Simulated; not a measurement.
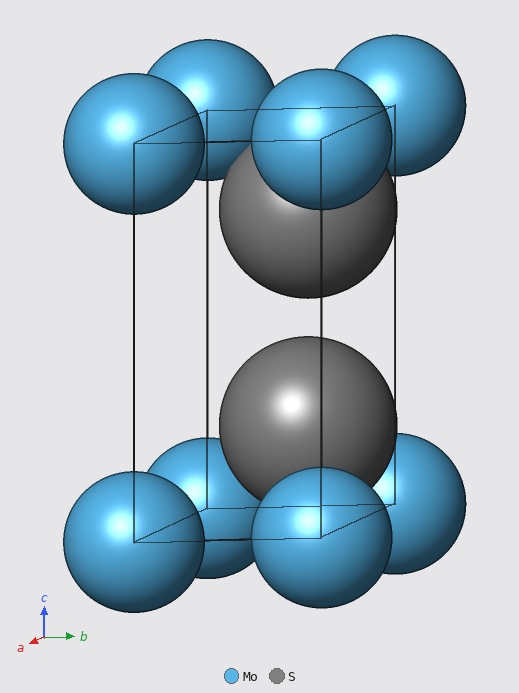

The figure gives a space-filling picture of the atoms, viewed slightly off an axis. The lines enclose the conventional unit cell; boundary atoms appear with their images.

MoS$_{2}$, space group P-6m2 (No. 187), a = 3.171 Å, b = 3.171 Å, c = 6.810 Å, α = 90.00°, β = 90.00°, γ = 120.00°. Starting structure: a structure listed in the Materials Project. Earlier steps of the study may have refined or changed the cell and positions. An electronic-structure calculation with the program was run on it.

This one geometry was computed with an electronic-structure code (DFT, plane waves, PAW) at six levels of theory: dielectric-dependent PBE0 (fraction 1/eps_inf of PBE), PBE, r2SCANh, PBE with spin-orbit coupling, r2SCAN and LDA.

Q: Which level gives the highest pressure at this volume, and what does that say about its equilibrium volume?

A: Highest: PBE (2.1 GPa) and PBE with spin-orbit coupling (2.1 GPa), which points to the largest equilibrium volume. Lowest, with the smallest volume: LDA (-4.6 GPa). Levels within 0.5 GPa of each other can't be told apart.

Q: How does the band gap change with the level of theory?

A: LDA: a gap of 1.23 eV, indirect; PBE with spin-orbit coupling: a gap of 1.26 eV, indirect; PBE: a gap of 1.27 eV, indirect; r2SCAN: a gap of 1.34 eV, indirect; dielectric-dependent PBE0 (fraction 1/eps_inf of PBE): a gap of 1.70 eV, indirect; r2SCANh: a gap of 1.80 eV, indirect.

Q: Collect the results in a table.

A:
| level | cutoff (eV) | k-mesh of the run's cell | gap (eV) | pressure (GPa) |
| --- | --- | --- | --- | --- |
| dielectric-dependent PBE0 (fraction 1/eps_inf of PBE) | 420 | 6×6×4 | 1.70 | 0.4 |
| PBE | 420 | 12×12×4 | 1.27 | 2.1 |
| r2SCANh | 500 | 6×6×4 | 1.80 | -0.5 |
| PBE with spin-orbit coupling | 420 | 12×12×4 | 1.26 | 2.1 |
| r2SCAN | 500 | 12×12×4 | 1.34 | 1.0 |
| LDA | 420 | 12×12×4 | 1.23 | -4.6 |

Gaps are taken on the k-mesh or band path of each run.

Cost: 6 timed runs behind this (inputs of 3 atoms) needed 3.6 to 94 s of wall time each (median 16 s), on 2 threads of Arm Neoverse V1. Among them: LDA single point, 3.6 s; PBE band structure, 5.6 s; r2SCAN single point, 9.7 s; r2SCANh single point, 76 s. Launch command: `dft run input.yaml --threads 2 --pin off --max-ram 2211MiB --backend cpu --events-out ev --progress --plain --runs-dir out`. This isn't a like-for-like benchmark. The hosts were shared, and the program was a development build.
